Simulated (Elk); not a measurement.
## Energy of AgCl along an even scaling of the cell

System: AgCl (2 atoms in the cell).
Method: Kohn-Sham DFT of a periodic cell, LDA, APW+lo converged, no spin polarisation (Elk 11.2.3 (patched build)).

The 7 runs differ only in the geometry, by an even scaling of the cell at fixed fractional positions. The structure derives from an entry of the Crystallography Open Database.

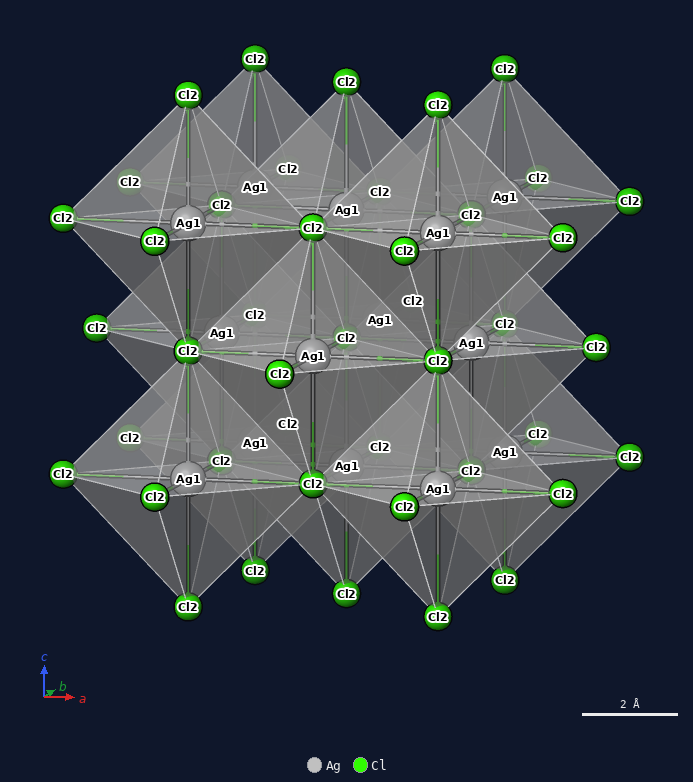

Figure 1. The structure of run 4 (polyhedral view of the cell 4 times as large as that of the calculation, set on its symmetry axes, seen slightly off an axis; polyhedra are completed across the faces of the cell; atoms are numbered from 1 in the order of the input). An atom can appear more than once, as a periodic image.

## Input of run 4
```
tasks
  0

xctype
  3

rgkmax
  10.0

gmaxvr
  20.0

lmaxapw
  10

lmaxo
  8

nrmtscf
  1.5

nxlo
  2

lorbcnd
  .true.

nempty
  8

epspot
  1e-06

epsengy
  1e-05

maxscl
  120

stype
  3

swidth
  0.001837466

tforce
  .true.

sppath
  './'

avec
  0.00000000000 5.16840095085 5.16840095085
  5.16840095085 0.00000000000 5.16840095085
  5.16840095085 5.16840095085 0.00000000000

atoms
  2
  'Ag.in'
  1
  0.0000000000 0.0000000000 0.0000000000   0.000 0.000 0.000
  'Cl.in'
  1
  0.5000000000 0.5000000000 0.5000000000   0.000 0.000 0.000

ngridk
  8 8 8
```

Command:
```bash
OMP_NUM_THREADS=2 elk
```

Run 3 has the same physical settings and fractional positions; its lattice vectors (Å) are:
```
   0.000000    2.716644    2.716644
   2.716644    0.000000    2.716644
   2.716644    2.716644    0.000000
```

## Results, with one run withheld

```tsv
run	volume per atom (Å³)	free energy per atom, from the lowest run given (meV)	gap on the mesh (eV)
1	19.231	0.00	0.63
2	19.640	2.16	0.62
3	20.049	?	?
4	20.458	15.90	0.61
5	20.868	26.70	0.61
6	21.277	39.70	0.61
7	21.686	54.59	0.62
```

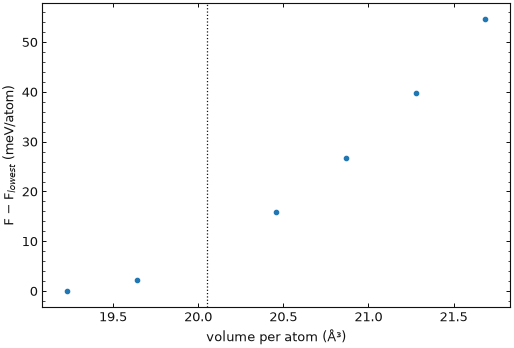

Figure 2. Free energy per atom of the runs given; the dotted line marks run 3.

Fit the runs given and predict run 3.

A cubic polynomial in V^(−2/3) (the Birch–Murnaghan form), fitted to the 6 runs given, misses them by at most 0.01 meV per atom. With x = V^(−2/3) − 0.13352 Å⁻², it reads F = 16.804 − 5535.4 x + 4.4279e+05 x² + 2.0649e+06 x³ (meV per atom). At run 3 it gives 7.60 meV per atom, and the run itself gives 7.59. The fit has no minimum inside this range.

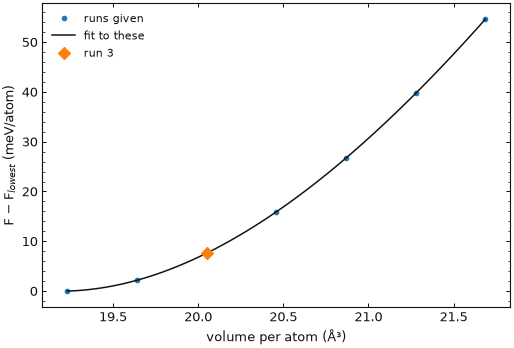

Figure 3. The fit and the withheld run.

## End of the output (run 3)
```
[...]



Charges :
 core                        :    38.00000000
 valence                     :    26.00000000
 interstitial                :    2.545748164
 muffin-tins (core leakage)
  species : 1 (Ag)
   atom 1                    :    45.83609380     ( -0.1153518681E-05)
  species : 2 (Cl)
   atom 1                    :    15.61815803     (  0.1400637766E-04)
 total in muffin-tins        :    61.45425184
 total calculated charge     :    63.99991020
 total charge                :    64.00000000
 error                       :   0.8980316791E-04

┌──────────────────────────────┐
│ Self-consistent loop stopped │
└──────────────────────────────┘

Wrote STATE.OUT

Forces :
 species :    1 (Ag)
  atom :    1
   Hellmann-Feynman          :     0.00000000   -0.00000000   -0.00000000
   IBS                       :     0.00000000    0.00000000    0.00000000
   total force               :     0.00000000    0.00000000   -0.00000000
   total magnitude           :     0.00000000
 species :    2 (Cl)
  atom :    1
   Hellmann-Feynman          :     0.00000000   -0.00000000   -0.00000000
   IBS                       :    -0.00000000    0.00000000    0.00000000
   total force               :    -0.00000000   -0.00000000    0.00000000
   total magnitude           :     0.00000000
```

Timing: 7 timed runs behind this (LDA equation of state; inputs of 2 atoms) took 31 to 36 s of wall time each (median 33 s), on 2 threads of Arm Neoverse V1. The hosts were shared with other jobs, which can slow a run.
